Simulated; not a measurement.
**Geometry relaxation, with input and output: SnO (part 2 of 2)**

SnO (Cmc2₁, 8 atoms in the cell); DFT PBE, scalar-relativistic, plane waves, PAW, no spin polarisation; cutoff 420 eV, 4×4×2 k-mesh, Gaussian smearing of 0.1 eV. The structure derives from an entry of the Crystallography Open Database. It belongs to a series of runs on one base structure; here: structure reported for this formula (Cmc2_1, No. 36).

Geometry of the input (Å; fractional positions):
```
2.5000  -2.8600  0.0000
2.5000  2.8600  0.0000
0.0000  0.0000  11.1200
Sn 0.0000  0.0000  0.0000
Sn 0.0000  0.0000  0.5000
Sn 0.5590  0.4410  0.2540
Sn 0.4410  0.5590  0.7540
O  0.9300  0.4300  0.3800
O  0.0700  0.5700  0.8800
O  0.5700  0.0700  0.3800
O  0.4300  0.9300  0.8800
```

Log, continued
```
relax step   7: F+E_penalty+E_count = -26366.79944986 eV  Δ(F+E_penalty+E_count) = -8.726e-3 eV  max|allowed force component| = 3.485e-3 eV/Å  Δτ_max = 0.0130 Å  P = +0.027 GPa  Ω = 153.661 Å³  energy of the carried Pulay correction = +2.888e-3 eV  (5 SCF iters, dr2 threshold 8.00e-7 eV, accepted)
iter 1 solved again at ethr=1.40e-7 eV; its pass at ethr=3.10e-3 eV (dr2=1.12e-4 eV) is discarded
SCF iter   1: F=—  HF=-26366.796246 eV  |F-HF|=—  |Δ(HF+E_count)|=         —  Δρ=1.01e-4  dr2=2.20e-6  ethr=1.40e-7  ⟨swp⟩=3.2  Hψ=4249  notcnv=0
preconditioner: auto → Resta (q_TF=auto, 2.447 Å⁻¹)  ε∞=3.2  [insulator: Δε(μ)=0.583 eV  Ē_g=17.869 eV  σ=0.100 eV  W_gap=1.00  n_scr=40 (ndim 8)  ℏωp=26.8 eV  f_vac=0.036  D(μ)=0.00/eV (n_scr^D=0)  ε∞_Penn≈3.2]
SCF iter   2: F=—  HF=-26366.796285 eV  |F-HF|=—  |Δ(HF+E_count)|=   3.87e-5  Δρ=5.23e-5  dr2=8.40e-7  ethr=2.75e-9  ⟨swp⟩=2.0  Hψ=952  notcnv=0
SCF iter   3: F=—  HF=-26366.796295 eV  |F-HF|=—  |Δ(HF+E_count)|=   9.98e-6  Δρ=2.20e-5  dr2=2.02e-7  ethr=1.05e-9  ⟨swp⟩=2.0  Hψ=894  notcnv=0
SCF iter   4: F=—  HF=-26366.796296 eV  |F-HF|=—  |Δ(HF+E_count)|=   1.79e-6  Δρ=2.56e-6  dr2=1.43e-8  ethr=2.52e-10  ⟨swp⟩=2.0  Hψ=952  notcnv=0
SCF iter   5: F=-26366.796297 eV  HF=-26366.796297 eV  |F-HF|=1.76e-9  |Δ(HF+E_count)|=   2.81e-8  Δρ=9.05e-7  dr2=1.55e-9  ethr=6.40e-12  ⟨swp⟩=6.8  Hψ=2609  notcnv=0
SCF 8 converged in 5 iterations: F = -26366.796297 eV  dr2 = 1.55e-9
relax step   8: F+E_penalty+E_count = -26366.79629651 eV  Δ(F+E_penalty+E_count) = +3.153e-3 eV  max|allowed force component| = 4.370e-3 eV/Å  Δτ_max = 0.0000 Å  P = +0.000 GPa  Ω = 153.661 Å³  stress off target by 1.13e-1 GPa  SCF on the basis re-selected at this cell (its energy is not comparable with the rows above)  (5 SCF iters)
```

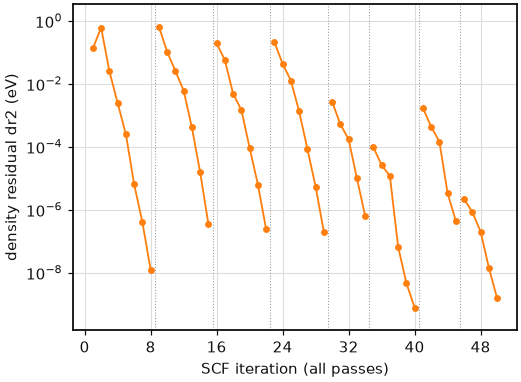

**Figure 1.** Convergence of the self-consistent field: density residual dr2 against the SCF iteration. The dotted lines part the SCF passes of the relaxation: geometry steps, rejected trials and re-solves on a re-selected basis. The 8 passes take 5 to 8 iterations each, 50 in all.

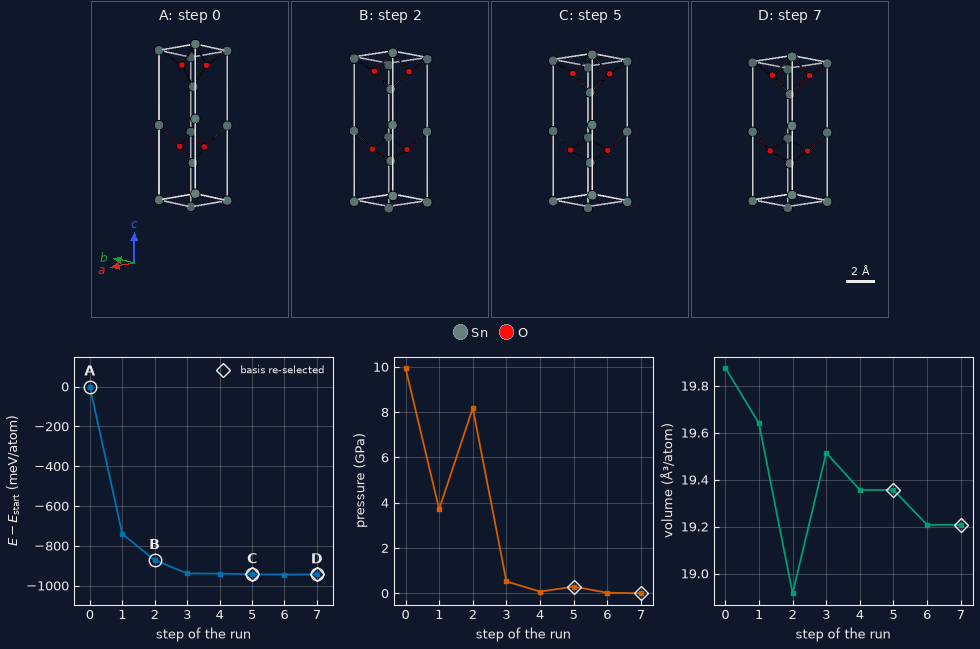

**Figure 2.** Frames of the relaxation (ball-and-stick view of the cell of the calculation, seen at an oblique angle) above the curves, on which the letters mark them (the first geometry is step 0 here and step 1 in the log).

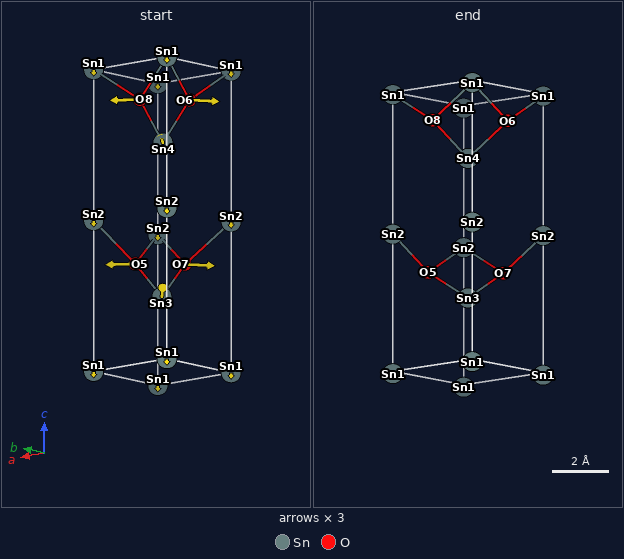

**Figure 3.** Before (left) and after (right) the relaxation, at one scale (ball-and-stick view of the cell of the calculation, seen at an oblique angle). The yellow arrows give the displacements (without the part carried along by the change of the cell), magnified 3 times. After 5 geometry steps the energy has fallen by 944 meV per atom. The largest force component goes from 8.8 to 0.0044 eV/Å. The pressure goes from 9.96 to 0.00 GPa. The largest moves relative to the cell, 0.38 Å, are those of O5, O6, O7 and O8. Largest moves by element: O 0.38 Å, Sn 0.34 Å. The volume changes by −3.4 %, with a = b 3.799 → 3.866 Å (+1.8 %), c 11.120 → 10.280 Å (−7.6 %), γ 97.7° → 90.0°. Among the contacts that change: Sn3–O5 2.765 → 2.255 Å, Sn1–O6 2.527 → 2.255 Å. Among the angles that change: O5–Sn2–O7 49.4° → 74.6°, Sn2–O7–Sn3 127.7° → 105.4°, O5–Sn3–O7 53.7° → 74.6°. The space group (tolerance 0.01 Å) goes from Cmc2_1 (No. 36) to P4/nmm (No. 129). The energy change given includes the shifts at the re-selections in mid-walk, which come without any move. A last SCF at the same geometry on a re-selected plane-wave basis shifts the energy by +0.4 meV per atom. (Atoms are counted from 1 in the order of the input.)

```
basis re-selected at this cell: Δ(F+E_penalty+E_count) = +3.153e-3 eV, ΔP = -0.027 GPa vs the last step (what re-selecting the basis moved, of the pressure what is left beyond the Pulay correction that the steps carried, after the strain that the cell walked since its last selection, with what the two solves' SCF thresholds leave and, on support functions, any second-order correction that the steps lacked; it is no measure of the basis error at this ecutwfc). This SCF's stress stands 1.13e-1 GPa from its target on what of the cell is left free (relax.cell.stress_tol is 4.00e-1 GPa) and its largest allowed force component is 4.37e-3 eV/Å (relax.f_tol is 4.00e-2 eV/Å): within both
SCF converged after 5 iterations
Free energy (F): -26366.796297 eV
Harris-Foulkes:  -26366.796297 eV  (|F-HF|=1.76e-9)
Internal energy: -26366.796296 eV  (E = F + TS)
E sigma→0 (E₀):  -26366.796296 eV
Entropy (-TS):   -0.000001 eV (-0.000 meV/atom)
Fermi energy:    8.849653 eV
--- Per-component energies (eV) ---
  E_band       = -458.567088
  E_kinetic    = 1443.383035
  E_local      = -5916.224016  (includes V_loc(G=0)·N_el)
  E_nonlocal   = 63.499562
  E_hartree    = 3135.536139
  E_xc         = -1824.842525
  E_vxc        = -759.521614  (∫ρ·V_xc dr)
  E_paw        = -17175.870847  (= ΣΔE_a)
  E_vpaw       = -1560.787833  (= ΣTr[D̂ρ^β])
  E_aug_tail   = 0.009536  (compensation charges beyond the density's cutoff)
  E_ewald      = -6092.287179
  E_smearing   = -0.000001  (= −TS)
  E_closure    = 0.000000  (closes the sum)
  Σ components = -26366.796297   (vs F -26366.796297, Δ=0.00e0)
--- Forces (eV/Å), atoms counted from 1 ---
  atom   1  Sn     0.00000000     0.00205751     0.00437015
  atom   2  Sn     0.00000000    -0.00205751     0.00437015
  atom   3  Sn    -0.00000000    -0.00148237    -0.00383490
  atom   4  Sn    -0.00000000     0.00148237    -0.00383490
  atom   5  O      0.00124072     0.00248928    -0.00026740
  atom   6  O     -0.00124072    -0.00248928    -0.00026740
  atom   7  O     -0.00124072     0.00248928    -0.00026740
  atom   8  O      0.00124072    -0.00248928    -0.00026740
  max |Σ_I F_I| component: 9.10e-7 eV/Å
--- Stress (GPa, compression-positive) ---
        0.113212       0.000000       0.000000
        0.000000      -0.006421       0.000000
        0.000000       0.000000      -0.106410
  P = ⅓ Tr σ = 0.0001 GPa (0.001 kbar)
--- Band table (eV; the first three rows and the last of 14) ---
  k-point 0: bands = ["-13.1666", "-13.1589", "-12.8138", "-12.8061", "-12.7920", "-12.7915", "-12.7744", "-12.7740", "-12.7698", "-12.7626", "-12.7462", "-12.7360", "-12.7353", "-12.7282", "-12.7204", "-12.7136", "-12.7136", "-12.7107", "-12.6948", "-12.6947", "-11.1077", "-11.0886", "-8.7300", "-8.7298", "0.0660", "1.1744", "2.4391", "2.7768", "2.7780", "2.8450", "2.8464", "5.0780", "5.3837", "5.4264", "5.6930", "5.7035", "5.7058", "5.7164", "6.6176", "8.5636", "10.3500", "10.4692", "11.9604", "11.9656", "12.3527", "12.5347", "13.5533", "13.5583"]
  k-point 1: bands = ["-13.1628", "-13.1628", "-12.8099", "-12.8099", "-12.7843", "-12.7843", "-12.7838", "-12.7838", "-12.7666", "-12.7666", "-12.7420", "-12.7420", "-12.7314", "-12.7314", "-12.7146", "-12.7146", "-12.7031", "-12.7031", "-12.7031", "-12.7031", "-11.0982", "-11.0982", "-8.7299", "-8.7299", "0.4599", "0.4599", "2.8106", "2.8106", "2.8119", "2.8119", "3.6815", "3.6815", "5.4052", "5.4052", "5.7000", "5.7000", "5.7106", "5.7106", "7.8498", "7.8498", "10.2919", "10.2919", "12.4522", "12.4522", "12.4572", "12.4572", "12.6408", "12.6408"]
  k-point 2: bands = ["-13.1355", "-13.1326", "-12.8790", "-12.8651", "-12.7887", "-12.7870", "-12.7830", "-12.7804", "-12.7760", "-12.7752", "-12.7714", "-12.7711", "-12.7305", "-12.7292", "-12.7214", "-12.7189", "-12.7060", "-12.7022", "-12.7002", "-12.6919", "-10.6888", "-10.6698", "-9.0145", "-9.0109", "0.3800", "1.0833", "2.2996", "2.8147", "3.0492", "3.1545", "3.1637", "3.2083", "4.8444", "4.8968", "5.2098", "5.2144", "5.3775", "6.7614", "6.9317", "8.1828", "10.2472", "11.4428", "11.5523", "11.8103", "12.5665", "13.0068", "13.5468", "13.8929"]
  k-point 13: bands = ["-13.0890", "-13.0890", "-13.0887", "-13.0887", "-12.7830", "-12.7830", "-12.7829", "-12.7829", "-12.7511", "-12.7511", "-12.7509", "-12.7509", "-12.6955", "-12.6955", "-12.6954", "-12.6954", "-12.6863", "-12.6863", "-12.6862", "-12.6862", "-9.5700", "-9.5700", "-9.5675", "-9.5675", "0.0102", "0.0102", "0.0155", "0.0155", "3.6597", "3.6597", "3.6633", "3.6633", "6.3480", "6.3480", "6.3551", "6.3551", "6.5171", "6.5171", "6.5239", "6.5239", "9.8643", "9.8643", "9.8656", "9.8656", "13.6506", "13.6506", "13.6553", "13.6553"]
--- Relaxed structure (6 steps of the walk, 6 accepted, 2 SCFs on fresh bases) ---
  F+E_penalty+E_count = -26366.79629651 eV   max|allowed force component| = 4.370e-3 eV/Å   (the final SCF, on the basis selected at the relaxed cell)
  cell:  # Å, volume = 153.6614 Å³
    - [2.732650393367039, -2.7348921306354974, 0.0]
    - [2.732650393367039, 2.7348921306354974, 0.0]
    - [0.0, 0.0, 10.280414755909316]
  atoms:
    - { symbol: Sn, position: [-0.00013304726330727685, 0.00013304726330727826, -0.0085749379321778] }
    - { symbol: Sn, position: [0.00013304726330727826, -0.00013304726330727685, 0.4914250620678224] }
    - { symbol: Sn, position: [0.5001444547826934, 0.4998555452173066, 0.2655713758207112] }
    - { symbol: Sn, position: [0.4998555452173066, 0.5001444547826934, 0.7655713758207113] }
    - { symbol: O, position: [1.0002491103107918, 0.4997080602795629, 0.3785017810557335] }
    - { symbol: O, position: [-0.00024911031079177803, 0.5002919397204371, 0.8785017810557337] }
    - { symbol: O, position: [0.5002919397204371, -0.00024911031079177803, 0.3785017810557335] }
    - { symbol: O, position: [0.4997080602795629, 1.0002491103107918, 0.8785017810557337] }
```

Trajectory as extended XYZ (Å, eV, eV/Å), 8 frames, from step=1 to step=8
```
8
Lattice="2.5000 -2.8600 0.0000 2.5000 2.8600 0.0000 0.0000 0.0000 11.1200" Properties=species:S:1:pos:R:3:forces:R:3 step=1 energy=-26359.24774 pressure_GPa=9.96
Sn    0.0000    0.0000    0.0000    0.0000   0.8762  -1.0771
Sn    0.0000    0.0000    5.5600    0.0000  -0.8762  -1.0771
Sn    2.5000   -0.3375    2.8245    0.0000   2.1832  -1.0974
Sn    2.5000    0.3375    8.3845    0.0000  -2.1832  -1.0974
O     3.4000   -1.4300    4.2256    8.7902  -0.5813   1.0873
O     1.6000    1.4300    9.7856   -8.7902   0.5813   1.0873
O     1.6000   -1.4300    4.2256   -8.7902  -0.5813   1.0873
O     3.4000    1.4300    9.7856    8.7902   0.5813   1.0873
8
Lattice="2.5993 -2.7958 0.0000 2.5993 2.7958 0.0000 0.0000 0.0000 10.8105" Properties=species:S:1:pos:R:3:forces:R:3 step=2 energy=-26365.16704 pressure_GPa=3.71
Sn    0.0000    0.0935   -0.1354    0.0000   0.2882  -0.1131
Sn    0.0000   -0.0935    5.2698    0.0000  -0.2882  -0.1131
Sn    2.5993   -0.1737    2.8541    0.0000   0.9356  -0.0367
Sn    2.5993    0.1737    8.2594    0.0000  -0.9356  -0.0367
O     3.7045   -1.3966    4.1215    3.4539  -0.3087   0.0748
O     1.4940    1.3966    9.5268   -3.4539   0.3087   0.0748
O     1.4940   -1.3966    4.1215   -3.4539  -0.3087   0.0748
O     3.7045    1.3966    9.5268    3.4539   0.3087   0.0748
8
Lattice="2.6799 -2.6543 0.0000 2.6799 2.6543 0.0000 0.0000 0.0000 10.6370" Properties=species:S:1:pos:R:3:forces:R:3 step=3 energy=-26366.22075 pressure_GPa=8.18
Sn    0.0000    0.1792   -0.1694    0.0000  -0.5789   1.4115
Sn    0.0000   -0.1792    5.1491    0.0000   0.5789   1.4115
Sn    2.6799   -0.0369    2.9303    0.0000   0.1061  -1.9763
Sn    2.6799    0.0369    8.2488    0.0000  -0.1061  -1.9763
O     3.9494   -1.3762    4.0125    0.6683  -0.2951   0.2825
O     1.4104    1.3762    9.3310   -0.6683   0.2951   0.2825
O     1.4104   -1.3762    4.0125   -0.6683  -0.2951   0.2825
O     3.9494    1.3762    9.3310    0.6683   0.2951   0.2825
8
Lattice="2.7148 -2.7283 0.0000 2.7148 2.7283 0.0000 0.0000 0.0000 10.5391" Properties=species:S:1:pos:R:3:forces:R:3 step=4 energy=-26366.75539 pressure_GPa=0.52
Sn    0.0000    0.0054   -0.1202    0.0000  -0.0208   0.1570
Sn    0.0000   -0.0054    5.1494    0.0000   0.0208   0.1570
Sn    2.7148   -0.0041    2.8292    0.0000   0.0158  -0.1647
Sn    2.7148    0.0041    8.0988    0.0000  -0.0158  -0.1647
O     4.0717   -1.3633    3.9888    0.0032  -0.0174   0.0038
O     1.3578    1.3633    9.2583   -0.0032   0.0174   0.0038
O     1.3578   -1.3633    3.9888   -0.0032  -0.0174   0.0038
O     4.0717    1.3633    9.2583    0.0032   0.0174   0.0038
8
Lattice="2.7153 -2.7316 0.0000 2.7153 2.7316 0.0000 0.0000 0.0000 10.4386" Properties=species:S:1:pos:R:3:forces:R:3 step=5 energy=-26366.76393 pressure_GPa=0.08
Sn    0.0000    0.0019   -0.1016    0.0000  -0.0078   0.0098
Sn    0.0000   -0.0019    5.1177    0.0000   0.0078   0.0098
Sn    2.7153   -0.0013    2.7844    0.0000   0.0052  -0.0109
Sn    2.7153    0.0013    8.0037    0.0000  -0.0052  -0.0109
O     4.0730   -1.3652    3.9510    0.0004  -0.0063   0.0006
O     1.3577    1.3652    9.1703   -0.0004   0.0063   0.0006
O     1.3577   -1.3652    3.9510   -0.0004  -0.0063   0.0006
O     4.0730    1.3652    9.1703    0.0004   0.0063   0.0006
8
Lattice="2.7153 -2.7316 0.0000 2.7153 2.7316 0.0000 0.0000 0.0000 10.4386" Properties=species:S:1:pos:R:3:forces:R:3 step=6 energy=-26366.79072 pressure_GPa=0.29
Sn    0.0000    0.0019   -0.1016    0.0000  -0.0079   0.0126
Sn    0.0000   -0.0019    5.1177    0.0000   0.0079   0.0126
Sn    2.7153   -0.0013    2.7844    0.0000   0.0053  -0.0137
Sn    2.7153    0.0013    8.0037    0.0000  -0.0053  -0.0137
O     4.0730   -1.3652    3.9510    0.0004  -0.0063   0.0006
O     1.3577    1.3652    9.1703   -0.0004   0.0063   0.0006
O     1.3577   -1.3652    3.9510   -0.0004  -0.0063   0.0006
O     4.0730    1.3652    9.1703    0.0004   0.0063   0.0006
8
Lattice="2.7327 -2.7349 0.0000 2.7327 2.7349 0.0000 0.0000 0.0000 10.2804" Properties=species:S:1:pos:R:3:forces:R:3 step=7 energy=-26366.79945 pressure_GPa=0.03
Sn    0.0000    0.0007   -0.0882    0.0000   0.0021   0.0035
Sn    0.0000   -0.0007    5.0521    0.0000  -0.0021   0.0035
Sn    2.7327   -0.0008    2.7302    0.0000  -0.0015  -0.0029
Sn    2.7327    0.0008    7.8704    0.0000   0.0015  -0.0029
O     4.0989   -1.3689    3.8912    0.0012   0.0025  -0.0003
O     1.3664    1.3689    9.0314   -0.0012  -0.0025  -0.0003
O     1.3664   -1.3689    3.8912   -0.0012   0.0025  -0.0003
O     4.0989    1.3689    9.0314    0.0012  -0.0025  -0.0003
8
Lattice="2.7327 -2.7349 0.0000 2.7327 2.7349 0.0000 0.0000 0.0000 10.2804" Properties=species:S:1:pos:R:3:forces:R:3 step=8 energy=-26366.79630 pressure_GPa=0.00
Sn    0.0000    0.0007   -0.0882    0.0000   0.0021   0.0044
Sn    0.0000   -0.0007    5.0521    0.0000  -0.0021   0.0044
Sn    2.7327   -0.0008    2.7302    0.0000  -0.0015  -0.0038
Sn    2.7327    0.0008    7.8704    0.0000   0.0015  -0.0038
O     4.0989   -1.3689    3.8912    0.0012   0.0025  -0.0003
O     1.3664    1.3689    9.0314   -0.0012  -0.0025  -0.0003
O     1.3664   -1.3689    3.8912   -0.0012   0.0025  -0.0003
O     4.0989    1.3689    9.0314    0.0012  -0.0025  -0.0003
```

Timing: the PBE cell relaxation behind this (8 atoms in its input) took 67 s of wall time on one thread of Intel Xeon Platinum 8375C (Ice Lake), with a peak memory of 0.45 GiB. Command: `dft run input.yaml --threads 1 --pin off --max-ram 2560MiB --backend cpu --events-out ev --progress --plain --runs-dir out`. The host was shared, so the time is rough. The program was a development build.
